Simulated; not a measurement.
# SbSBr: one candidate structure, part 2 of 4

Aim: relax SbSBr from this start, structure reported for this formula (Pnma, No. 62), and see where it ends.

DFT PBE, scalar-relativistic, plane waves, PAW. The steps go on from the part before.

**3. A loose first relaxation**

The input, input.yaml:

```yaml
crystal:
  lattice:
    - [8.2, 0.0, 0.0]
    - [0.0, 3.95, 0.0]
    - [0.0, 0.0, 9.7]
  atoms:
    - { symbol: Sb, position: [0.12, 0.25, 0.855] }
    - { symbol: Sb, position: [0.88, 0.75, 0.145] }
    - { symbol: Sb, position: [0.62, 0.25, 0.645] }
    - { symbol: Sb, position: [0.38, 0.75, 0.355] }
    - { symbol: S, position: [0.825, 0.25, 0.92] }
    - { symbol: S, position: [0.175, 0.75, 0.08] }
    - { symbol: S, position: [0.325, 0.25, 0.58] }
    - { symbol: S, position: [0.675, 0.75, 0.42] }
    - { symbol: Br, position: [0.515, 0.25, 0.165] }
    - { symbol: Br, position: [0.485, 0.75, 0.835] }
    - { symbol: Br, position: [0.015, 0.25, 0.335] }
    - { symbol: Br, position: [0.985, 0.75, 0.665] }
basis:
  ecutwfc: 420
kpoints:
  mp_grid: { grid: [2, 4, 2] }
hamiltonian:
  xc: pbe
scf:
  occupations: { method: gaussian, width: 0.1 }
  lower_state_search: "off"
output:
  forces: true
  stress: true
  eigenvalues: true
relax:
  adjacent_minimum: "off"
  f_tol: 0.04
  max_steps: 70
  cell: { stress_tol: 0.4 }
```

Command:

```console
> dft run input.yaml --threads 1 --pin off --max-ram 2560MiB --backend cpu --events-out ev --progress --plain --runs-dir out
```

Log:

```text
Warning: RAYON_NUM_THREADS=1 ignored (pool sized by the plan → 1); use --threads N
Engine: dft, aarch64-unknown-linux-gnu
Pseudopotentials: kind: paw
Pseudopotential: Sb, paw, valence charge 15, recommended cutoff 420 eV (normal), Sb.paw
Pseudopotential: S, paw, valence charge 6, recommended cutoff 420 eV (normal), S.paw
Pseudopotential: Br, paw, valence charge 7, recommended cutoff 420 eV (normal), Br.paw
Functional definition: PBE
  parameter kappa = 0.804
  parameter beta = 0.06672455060314922
  exchange = pbe_x(kappa = kappa, mu = beta*pi^2/3)
  correlation = pbe_c(beta = beta)
Crystal: 12 atoms, lattice volume = 314.183 Å³
Basis set: ecut = 420 eV, 6123 PW (Γ), exchange–correlation on 120×54×144 points (8 copies of the dense FFT grid, shifted against one another)
Bands: 68, of which v1, the nominal top of the filled ones, is band 56 counted from 1 (55 counted from 0)
Symmetry: 8 space group operations
Space group: Pnma (ITA 62), of the structure as read, at distance tolerance 6.8e-5 Å
k-points: 12 of 16
Non-local potential: Sb, projectors of the file, l = 0: 2, l = 1: 2, l = 2: 2, l = 3: 2
Non-local potential: S, projectors of the file, l = 0: 2, l = 1: 2, l = 2: 2
Non-local potential: Br, projectors of the file, l = 0: 2, l = 1: 2, l = 2: 2
PAW form: soft (Blöchl's): semilocal exchange-correlation on the pseudo side does not see the compensation charge
PAW one-centre angular grid: Sb, 590 points (default); XC on 64 Gauss nodes
PAW one-centre angular grid: S, 110 points (default); XC on 64 Gauss nodes
PAW one-centre angular grid: Br, 110 points (default); XC on 64 Gauss nodes
Initial density: superposition of atomic densities (neutral atoms: chi_scale 0, normalization atom), corrected by the library's trained network
Initial wavefunctions: pseudopotential atomic-orbital guess
Functional: x = pbe(κ = 0.804, μ = 0.2195149727645171), c = pbe(β = 0.06672455060314922)
SCF iter   1: F=—  HF=-40682.438039 eV  |F-HF|=—  |Δ(HF+E_count)|=         —  Δρ=1.33e-3  dr2=4.05e-3  ethr=1.77e-3  ⟨swp⟩=9.0  Hψ=3544  notcnv=0
preconditioner: auto → Resta (q_TF=auto, 2.297 Å⁻¹)  ε∞=5.5  [insulator: Δε(μ)=1.292 eV  Ē_g=8.338 eV  σ=0.100 eV  W_gap=1.00  n_scr=64 (ndim 8)  ℏωp=17.8 eV  f_vac=0.001  D(μ)=0.00/eV (n_scr^D=0)  ε∞_Penn≈5.5]
SCF iter   2: F=—  HF=-40682.437286 eV  |F-HF|=—  |Δ(HF+E_count)|=   7.53e-4  Δρ=7.66e-4  dr2=9.86e-4  ethr=3.62e-6  ⟨swp⟩=3.1  Hψ=1929  notcnv=0
SCF iter   3: F=—  HF=-40682.438438 eV  |F-HF|=—  |Δ(HF+E_count)|=   1.15e-3  Δρ=2.97e-4  dr2=1.45e-4  ethr=8.80e-7  ⟨swp⟩=3.0  Hψ=1442  notcnv=0
SCF iter   4: F=—  HF=-40682.438710 eV  |F-HF|=—  |Δ(HF+E_count)|=   2.72e-4  Δρ=5.68e-5  dr2=8.45e-6  ethr=1.30e-7  ⟨swp⟩=2.0  Hψ=1176  notcnv=0
SCF iter   5: F=—  HF=-40682.438656 eV  |F-HF|=—  |Δ(HF+E_count)|=   5.34e-5  Δρ=1.66e-5  dr2=8.01e-7  ethr=7.55e-9  ⟨swp⟩=2.8  Hψ=1358  notcnv=0
SCF iter   6: F=-40682.438657 eV  HF=-40682.438657 eV  |F-HF|=2.25e-8  |Δ(HF+E_count)|=   3.04e-7  Δρ=2.65e-6  dr2=3.45e-8  ethr=8.93e-11  ⟨swp⟩=9.8  Hψ=3941  notcnv=0
SCF 1 converged in 6 iterations: F = -40682.438657 eV  dr2 = 3.45e-8
relax step   1: F+E_penalty+E_count = -40682.43865679 eV  Δ(F+E_penalty+E_count) = +0.000e0 eV  max|allowed force component| = 1.602e0 eV/Å  Δτ_max = 0.0000 Å  P = -0.669 GPa  Ω = 314.183 Å³  (6 SCF iters, dr2 threshold 1.00e-7 eV, accepted)
Crystal: 12 atoms, lattice volume = 311.608 Å³
Basis set: ecut = 420 eV, 6097 PW (Γ), exchange–correlation on 120×54×144 points (8 copies of the dense FFT grid, shifted against one another)
Initial density: handed on by an earlier stage of this run
Initial wavefunctions: those handed on with the density
iter 1 solved again at ethr=3.52e-4 eV; its pass at ethr=3.10e-3 eV (dr2=3.95e-1 eV) is discarded
SCF iter   1: F=—  HF=-40683.941871 eV  |F-HF|=—  |Δ(HF+E_count)|=         —  Δρ=9.18e-3  dr2=4.04e-1  ethr=3.52e-4  ⟨swp⟩=1.0  Hψ=4174  notcnv=0
preconditioner: auto → Resta (q_TF=auto, 2.301 Å⁻¹)  ε∞=5.2  [insulator: Δε(μ)=1.617 eV  Ē_g=8.727 eV  σ=0.100 eV  W_gap=1.00  n_scr=74 (ndim 8)  ℏωp=17.8 eV  f_vac=0.001  D(μ)=0.00/eV (n_scr^D=0)  ε∞_Penn≈5.2]
SCF iter   2: F=—  HF=-40683.874461 eV  |F-HF|=—  |Δ(HF+E_count)|=   6.74e-2  Δρ=5.10e-3  dr2=1.37e-1  ethr=3.52e-4  ⟨swp⟩=1.0  Hψ=816  notcnv=0
SCF iter   3: F=—  HF=-40683.844030 eV  |F-HF|=—  |Δ(HF+E_count)|=   3.04e-2  Δρ=7.83e-4  dr2=2.70e-3  ethr=1.23e-4  ⟨swp⟩=2.0  Hψ=1167  notcnv=0
SCF iter   4: F=—  HF=-40683.844200 eV  |F-HF|=—  |Δ(HF+E_count)|=   1.70e-4  Δρ=2.34e-4  dr2=2.55e-4  ethr=2.41e-6  ⟨swp⟩=3.1  Hψ=1717  notcnv=0
SCF iter   5: F=—  HF=-40683.844475 eV  |F-HF|=—  |Δ(HF+E_count)|=   2.75e-4  Δρ=6.60e-5  dr2=1.69e-5  ethr=2.27e-7  ⟨swp⟩=2.0  Hψ=1485  notcnv=0
SCF iter   6: F=-40683.844491 eV  HF=-40683.844490 eV  |F-HF|=1.05e-6  |Δ(HF+E_count)|=   1.47e-5  Δρ=1.64e-5  dr2=1.14e-6  ethr=1.07e-9  ⟨swp⟩=5.9  Hψ=4058  notcnv=0
SCF 2 converged in 6 iterations: F = -40683.844491 eV  dr2 = 1.14e-6
relax step   2: F+E_penalty+E_count = -40683.84449120 eV  Δ(F+E_penalty+E_count) = -1.406e0 eV  max|allowed force component| = 6.627e-1 eV/Å  Δτ_max = 0.1972 Å  P = +1.925 GPa  Ω = 311.608 Å³  energy of the carried Pulay correction = +3.288e-4 eV  (6 SCF iters, dr2 threshold 1.20e-6 eV, accepted)
Crystal: 12 atoms, lattice volume = 334.602 Å³
Basis set: ecut = 420 eV, 6593 PW (Γ), exchange–correlation on 120×54×144 points (8 copies of the dense FFT grid, shifted against one another)
iter 1 solved again at ethr=2.66e-4 eV; its pass at ethr=3.10e-3 eV (dr2=2.98e-1 eV) is discarded
SCF iter   1: F=—  HF=-40684.240302 eV  |F-HF|=—  |Δ(HF+E_count)|=         —  Δρ=7.74e-3  dr2=2.98e-1  ethr=2.66e-4  ⟨swp⟩=1.1  Hψ=4532  notcnv=0
preconditioner: auto → Resta (q_TF=auto, 2.273 Å⁻¹)  ε∞=4.9  [insulator: Δε(μ)=1.734 eV  Ē_g=8.756 eV  σ=0.100 eV  W_gap=1.00  n_scr=74 (ndim 8)  ℏωp=17.2 eV  f_vac=0.022  D(μ)=0.00/eV (n_scr^D=0)  ε∞_Penn≈4.9]
SCF iter   2: F=—  HF=-40684.180260 eV  |F-HF|=—  |Δ(HF+E_count)|=   6.00e-2  Δρ=4.05e-3  dr2=6.42e-2  ethr=2.66e-4  ⟨swp⟩=1.1  Hψ=817  notcnv=0
SCF iter   3: F=—  HF=-40684.169936 eV  |F-HF|=—  |Δ(HF+E_count)|=   1.03e-2  Δρ=1.00e-3  dr2=4.67e-3  ethr=5.73e-5  ⟨swp⟩=2.0  Hψ=1091  notcnv=0
SCF iter   4: F=—  HF=-40684.170449 eV  |F-HF|=—  |Δ(HF+E_count)|=   5.12e-4  Δρ=3.04e-4  dr2=4.88e-4  ethr=4.17e-6  ⟨swp⟩=2.2  Hψ=1206  notcnv=0
SCF iter   5: F=—  HF=-40684.170626 eV  |F-HF|=—  |Δ(HF+E_count)|=   1.77e-4  Δρ=9.98e-5  dr2=6.14e-5  ethr=4.35e-7  ⟨swp⟩=2.0  Hψ=1157  notcnv=0
SCF iter   6: F=—  HF=-40684.170678 eV  |F-HF|=—  |Δ(HF+E_count)|=   5.23e-5  Δρ=3.02e-5  dr2=4.54e-6  ethr=5.49e-8  ⟨swp⟩=2.0  Hψ=1181  notcnv=0
SCF iter   7: F=-40684.170683 eV  HF=-40684.170682 eV  |F-HF|=3.50e-7  |Δ(HF+E_count)|=   4.15e-6  Δρ=8.44e-6  dr2=3.81e-7  ethr=1.07e-9  ⟨swp⟩=7.4  Hψ=3738  notcnv=0
SCF 3 converged in 7 iterations: F = -40684.170683 eV  dr2 = 3.81e-7
relax step   3: F+E_penalty+E_count = -40684.17068259 eV  Δ(F+E_penalty+E_count) = -3.262e-1 eV  max|allowed force component| = 3.005e-1 eV/Å  Δτ_max = 0.1871 Å  P = +1.359 GPa  Ω = 334.602 Å³  energy of the carried Pulay correction = -2.515e-3 eV  (7 SCF iters, dr2 threshold 1.20e-6 eV, accepted)
[... 11 lines left out ...]
relax step   4: F+E_penalty+E_count = -40684.25889063 eV  Δ(F+E_penalty+E_count) = -8.821e-2 eV  max|allowed force component| = 1.373e-1 eV/Å  Δτ_max = 0.0660 Å  P = -0.355 GPa  Ω = 347.424 Å³  energy of the carried Pulay correction = -4.015e-3 eV  (6 SCF iters, dr2 threshold 1.20e-6 eV, accepted)
[... 11 lines left out ...]
relax step   5: F+E_penalty+E_count = -40684.30374408 eV  Δ(F+E_penalty+E_count) = -4.485e-2 eV  max|allowed force component| = 6.877e-2 eV/Å  Δτ_max = 0.0619 Å  P = -0.091 GPa  Ω = 353.414 Å³  energy of the carried Pulay correction = -4.696e-3 eV  (6 SCF iters, dr2 threshold 1.20e-6 eV, accepted)
[... 12 lines left out ...]
relax step   6: F+E_penalty+E_count = -40684.32095047 eV  Δ(F+E_penalty+E_count) = -1.721e-2 eV  max|allowed force component| = 2.834e-2 eV/Å  Δτ_max = 0.0681 Å  P = +0.040 GPa  Ω = 357.204 Å³  energy of the carried Pulay correction = -5.120e-3 eV  (7 SCF iters, dr2 threshold 2.96e-7 eV, accepted)
[... 13 lines left out ...]
relax step   7: F+E_penalty+E_count = -40684.32871942 eV  Δ(F+E_penalty+E_count) = -7.769e-3 eV  max|allowed force component| = 4.066e-2 eV/Å  Δτ_max = 0.0750 Å  P = +0.008 GPa  Ω = 363.323 Å³  energy of the carried Pulay correction = -5.796e-3 eV  (8 SCF iters, accepted)
[... 11 lines left out ...]
relax step   8: F+E_penalty+E_count = -40684.32973534 eV  Δ(F+E_penalty+E_count) = -1.016e-3 eV  max|allowed force component| = 8.969e-3 eV/Å  Δτ_max = 0.0221 Å  P = -0.000 GPa  Ω = 365.528 Å³  energy of the carried Pulay correction = -6.037e-3 eV  (6 SCF iters, dr2 threshold 1.03e-7 eV, accepted)
Initial wavefunctions: pseudopotential atomic-orbital guess (no wavefunctions were taken with the density)
iter 1 solved again at ethr=8.95e-7 eV; its pass at ethr=3.10e-3 eV (dr2=1.00e-3 eV) is discarded
SCF iter   1: F=—  HF=-40684.337396 eV  |F-HF|=—  |Δ(HF+E_count)|=         —  Δρ=8.73e-5  dr2=3.49e-6  ethr=8.95e-7  ⟨swp⟩=3.0  Hψ=5744  notcnv=0
preconditioner: auto → Resta (q_TF=auto, 2.240 Å⁻¹)  ε∞=4.7  [insulator: Δε(μ)=1.803 eV  Ē_g=8.600 eV  σ=0.100 eV  W_gap=1.00  n_scr=74 (ndim 8)  ℏωp=16.5 eV  f_vac=0.074  D(μ)=0.00/eV (n_scr^D=0)  ε∞_Penn≈4.7]
SCF iter   2: F=—  HF=-40684.337498 eV  |F-HF|=—  |Δ(HF+E_count)|=   1.02e-4  Δρ=4.63e-5  dr2=9.51e-7  ethr=3.12e-9  ⟨swp⟩=2.1  Hψ=1512  notcnv=0
SCF iter   3: F=—  HF=-40684.337507 eV  |F-HF|=—  |Δ(HF+E_count)|=   8.62e-6  Δρ=5.03e-6  dr2=3.49e-8  ethr=8.49e-10  ⟨swp⟩=2.0  Hψ=1248  notcnv=0
SCF iter   4: F=-40684.337507 eV  HF=-40684.337507 eV  |F-HF|=3.51e-9  |Δ(HF+E_count)|=   6.74e-8  Δρ=9.89e-7  dr2=3.38e-9  ethr=6.86e-12  ⟨swp⟩=7.0  Hψ=3667  notcnv=0
SCF 9 converged in 4 iterations: F = -40684.337507 eV  dr2 = 3.38e-9
relax step   9: F+E_penalty+E_count = -40684.33750707 eV  Δ(F+E_penalty+E_count) = -7.772e-3 eV  max|allowed force component| = 9.954e-3 eV/Å  Δτ_max = 0.0000 Å  P = +0.019 GPa  Ω = 365.528 Å³  stress off target by 6.94e-2 GPa  SCF on the basis re-selected at this cell (its energy is not comparable with the rows above)  (4 SCF iters)
basis re-selected at this cell: Δ(F+E_penalty+E_count) = -7.772e-3 eV, ΔP = +0.019 GPa vs the last step (what re-selecting the basis moved, of the pressure what is left beyond the Pulay correction that the steps carried, after the strain that the cell walked since its last selection, with what the two solves' SCF thresholds leave and, on support functions, any second-order correction that the steps lacked; it is no measure of the basis error at this ecutwfc). This SCF's stress stands 6.94e-2 GPa from its target on what of the cell is left free (relax.cell.stress_tol is 4.00e-1 GPa) and its largest allowed force component is 9.95e-3 eV/Å (relax.f_tol is 4.00e-2 eV/Å): within both
SCF converged after 4 iterations
Free energy (F): -40684.337507 eV
Harris-Foulkes:  -40684.337507 eV  (|F-HF|=3.51e-9)
Internal energy: -40684.337507 eV  (E = F + TS)
E sigma→0 (E₀):  -40684.337507 eV
Fermi energy:    5.025965 eV
--- Per-component energies (eV) ---
  E_band       = -1049.829826
  E_kinetic    = 1775.611141
  E_local      = -10367.757640  (includes V_loc(G=0)·N_el)
  E_nonlocal   = 1840.649781
  E_hartree    = 4437.340682
  E_xc         = -1994.713087
  E_vxc        = -1141.038700  (∫ρ·V_xc dr)
  E_paw        = -29682.767899  (= ΣΔE_a)
  E_vpaw       = -2031.977761  (= ΣTr[D̂ρ^β])
  E_aug_tail   = -0.000000  (compensation charges beyond the density's cutoff)
  E_ewald      = -6692.700484
  E_smearing   = -0.000000  (= −TS)
  E_closure    = -0.000000  (closes the sum)
  Σ components = -40684.337507   (vs F -40684.337507, Δ=0.00e0)
--- Forces (eV/Å), atoms counted from 1 ---
  atom   1  Sb    -0.00683185    -0.00000000    -0.00282655
  atom   2  Sb     0.00683185     0.00000000     0.00282655
  atom   3  Sb    -0.00683185     0.00000000     0.00282655
  atom   4  Sb     0.00683185    -0.00000000    -0.00282655
  atom   5  S      0.00995385    -0.00000000    -0.00785987
  atom   6  S     -0.00995385     0.00000000     0.00785987
  atom   7  S      0.00995385     0.00000000     0.00785987
  atom   8  S     -0.00995385    -0.00000000    -0.00785987
  atom   9  Br     0.00335012     0.00000000     0.00522243
  atom  10  Br    -0.00335012    -0.00000000    -0.00522243
  atom  11  Br     0.00335012    -0.00000000    -0.00522243
  atom  12  Br    -0.00335012     0.00000000     0.00522243
  max |Σ_I F_I| component: 4.34e-18 eV/Å
--- Stress (GPa, compression-positive) ---
       -0.035528       0.000000       0.000000
        0.000000       0.023874       0.000000
        0.000000       0.000000       0.069429
  P = ⅓ Tr σ = 0.0193 GPa (0.193 kbar)
--- Band table (eV; the first three rows and the last of 12) ---
  k-point 0: bands = ["-24.6471", "-24.6471", "-24.6465", "-24.6465", "-24.6374", "-24.6373", "-24.6371", "-24.6371", "-24.5853", "-24.5853", "-24.5820", "-24.5820", "-24.5766", "-24.5766", "-24.5669", "-24.5668", "-24.5656", "-24.5655", "-24.5650", "-24.5649", "-9.9889", "-9.7434", "-9.6886", "-9.5814", "-8.9748", "-8.7579", "-7.4541", "-7.4359", "-4.5302", "-4.3262", "-2.7717", "-2.4513", "0.2146", "0.3264", "1.0485", "1.2319", "1.4509", "1.4975", "1.4982", "1.6918", "2.3869", "2.5140", "2.6541", "2.7721", "2.8154", "2.8630", "2.9623", "3.0216", "3.0534", "3.0636", "3.1548", "3.1590", "3.2827", "3.8001", "3.9521", "4.1191", "5.9245", "6.0825", "6.8385", "6.8785", "7.0776", "7.2135", "7.2183", "7.2326", "7.9816", "8.4347", "8.5601", "8.9070"]
  k-point 1: bands = ["-24.6471", "-24.6471", "-24.6465", "-24.6465", "-24.6373", "-24.6373", "-24.6371", "-24.6371", "-24.5853", "-24.5853", "-24.5820", "-24.5820", "-24.5766", "-24.5766", "-24.5669", "-24.5669", "-24.5655", "-24.5655", "-24.5649", "-24.5649", "-9.8937", "-9.8937", "-9.6184", "-9.6184", "-8.8551", "-8.8551", "-7.4442", "-7.4442", "-4.4430", "-4.4430", "-2.5910", "-2.5910", "0.1938", "0.1938", "1.1334", "1.1334", "1.4485", "1.4485", "2.0806", "2.0806", "2.1066", "2.1066", "2.5140", "2.5140", "2.9303", "2.9303", "2.9847", "2.9847", "3.0781", "3.0781", "3.1347", "3.1347", "3.5574", "3.5574", "4.1101", "4.1101", "6.1398", "6.1398", "6.6255", "6.6255", "6.9867", "6.9867", "7.3491", "7.3491", "8.2409", "8.2409", "8.7161", "8.7161"]
  k-point 2: bands = ["-24.6430", "-24.6430", "-24.6429", "-24.6429", "-24.6402", "-24.6401", "-24.6396", "-24.6396", "-24.5842", "-24.5842", "-24.5824", "-24.5824", "-24.5776", "-24.5776", "-24.5710", "-24.5710", "-24.5625", "-24.5624", "-24.5621", "-24.5620", "-9.7399", "-9.5529", "-9.5458", "-9.4659", "-8.7018", "-8.5482", "-7.4297", "-7.4288", "-4.5711", "-4.4869", "-3.0708", "-2.9632", "0.0154", "0.1031", "0.1391", "0.6121", "0.6752", "1.0161", "1.6329", "1.6616", "1.6639", "1.7705", "1.8859", "2.1543", "2.3193", "2.6681", "2.9353", "2.9380", "3.0172", "3.1951", "3.2717", "3.3264", "3.6648", "3.8177", "3.8531", "4.1211", "6.6383", "6.8375", "7.0711", "7.2234", "7.3232", "7.3798", "7.9810", "8.0090", "8.3861", "8.4003", "8.7521", "8.8086"]
  k-point 11: bands = ["-24.6430", "-24.6430", "-24.6430", "-24.6430", "-24.6388", "-24.6388", "-24.6388", "-24.6388", "-24.5832", "-24.5832", "-24.5832", "-24.5832", "-24.5758", "-24.5758", "-24.5758", "-24.5758", "-24.5599", "-24.5599", "-24.5599", "-24.5599", "-9.3903", "-9.3903", "-9.3903", "-9.3903", "-7.9267", "-7.9267", "-7.9267", "-7.9267", "-4.0944", "-4.0944", "-4.0944", "-4.0944", "-0.2195", "-0.2195", "-0.2195", "-0.2195", "1.0142", "1.0142", "1.0142", "1.0142", "1.8300", "1.8300", "1.8300", "1.8300", "2.7129", "2.7129", "2.7129", "2.7129", "2.9212", "2.9212", "2.9212", "2.9212", "3.5324", "3.5324", "3.5324", "3.5324", "7.1783", "7.1783", "7.1783", "7.1783", "7.9455", "7.9455", "7.9455", "7.9455", "8.6361", "8.6361", "8.6361", "8.6361"]
--- Relaxed structure (8 steps of the walk, 8 accepted, 1 SCFs on fresh bases) ---
  F+E_penalty+E_count = -40684.33750707 eV   max|allowed force component| = 9.954e-3 eV/Å   (the final SCF, on the basis selected at the relaxed cell)
  cell:  # Å, volume = 365.5277 Å³
    - [8.625355778497054, 1.3880417221665816e-32, -6.66002513840502e-17]
    - [6.714278228517296e-33, 3.9918990235085645, 4.476136739872445e-34]
    - [-7.878322419820574e-17, 1.0992031994117143e-33, 10.616067634199872]
  atoms:
    - { symbol: Sb, position: [0.10048995435308881, 0.24999999999999997, 0.8693652055137238] }
    - { symbol: Sb, position: [0.8995100456469111, 0.7500000000000001, 0.13063479448627605] }
    - { symbol: Sb, position: [0.6004899543530889, 0.24999999999999997, 0.6306347944862759] }
    - { symbol: Sb, position: [0.3995100456469112, 0.7500000000000001, 0.3693652055137239] }
    - { symbol: S, position: [0.8367295517082036, 0.24999999999999997, 0.967234589970945] }
    - { symbol: S, position: [0.16327044829179618, 0.7500000000000001, 0.03276541002905483] }
    - { symbol: S, position: [0.3367295517082038, 0.24999999999999997, 0.5327654100290548] }
    - { symbol: S, position: [0.6632704482917964, 0.7500000000000001, 0.4672345899709451] }
    - { symbol: Br, position: [0.5359109065609166, 0.24999999999999997, 0.19824784401089793] }
    - { symbol: Br, position: [0.46408909343908344, 0.7500000000000001, 0.8017521559891019] }
    - { symbol: Br, position: [0.03591090656091656, 0.24999999999999997, 0.3017521559891019] }
    - { symbol: Br, position: [0.9640890934390833, 0.7500000000000001, 0.6982478440108978] }
```

Wall time 3 min (1 thread of Arm Neoverse V1, shared host); peak memory 0.64 GiB.

Step by step:

| step | energy from step 1 (eV/cell) | largest force component (eV/Å) | pressure (GPa) | volume (Å³) |
| --- | --- | --- | --- | --- |
| 1 | 0.0000 | 1.6022 | -0.67 | 314.18 |
| 2 | -1.4058 | 0.6627 | 1.92 | 311.61 |
| 3 | -1.7320 | 0.3005 | 1.36 | 334.60 |
| 4 | -1.8202 | 0.1373 | -0.36 | 347.42 |
| 5 | -1.8651 | 0.0688 | -0.09 | 353.41 |
| 6 | -1.8823 | 0.0283 | 0.04 | 357.20 |
| 7 | -1.8901 | 0.0407 | 0.01 | 363.32 |
| 8 | -1.8911 | 0.0090 | 0.00 | 365.53 |
| 9 | -1.8988 | 0.0100 | 0.02 | 365.53 |

Step 1 is the start. Step 9 repeats the geometry before it on a plane-wave basis chosen anew for that cell, so its energy need not be comparable with the rows above.

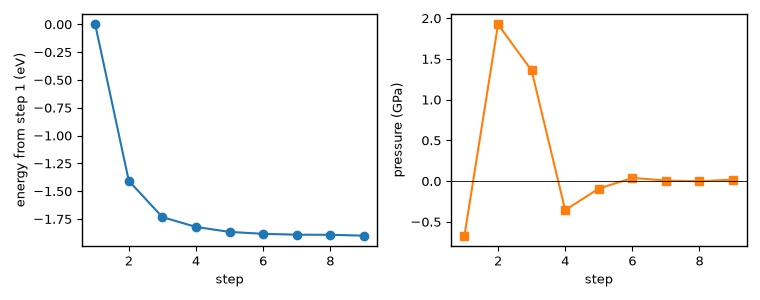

Energy and pressure along the relaxation.

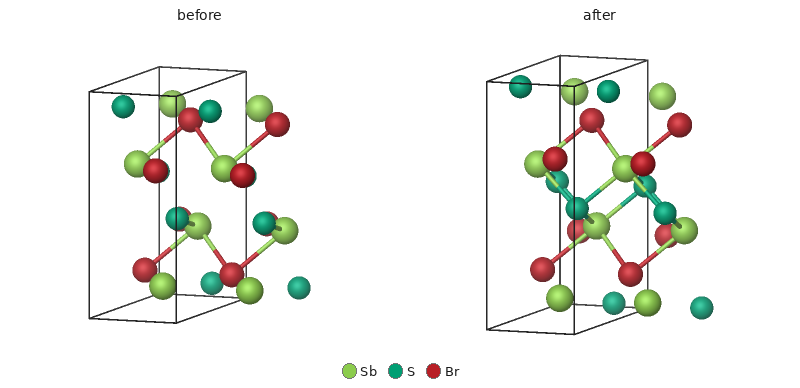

The structure before (left) and after (right) the relaxation, drawn at the same scale.

|  | before | after | change |
| --- | --- | --- | --- |
| a (Å) | 8.200 | 8.625 | +5.2 % |
| b (Å) | 3.950 | 3.992 | +1.1 % |
| c (Å) | 9.700 | 10.616 | +9.4 % |
| volume (Å³/atom) | 26.18 | 30.46 | +16.3 % |
| shortest distance (Å) | 2.500 | 2.501 | 0.0 % |
| space group (0.01 Å) | Pnma | Pnma | same |

The end holds layers, chains or molecules that no bond joins, and this functional has no dispersion term, so the space between them comes out too large.

The run keeps the 8 symmetry operations of the start, so it could not have lowered the symmetry.

(Continued in part 3 of 4.)
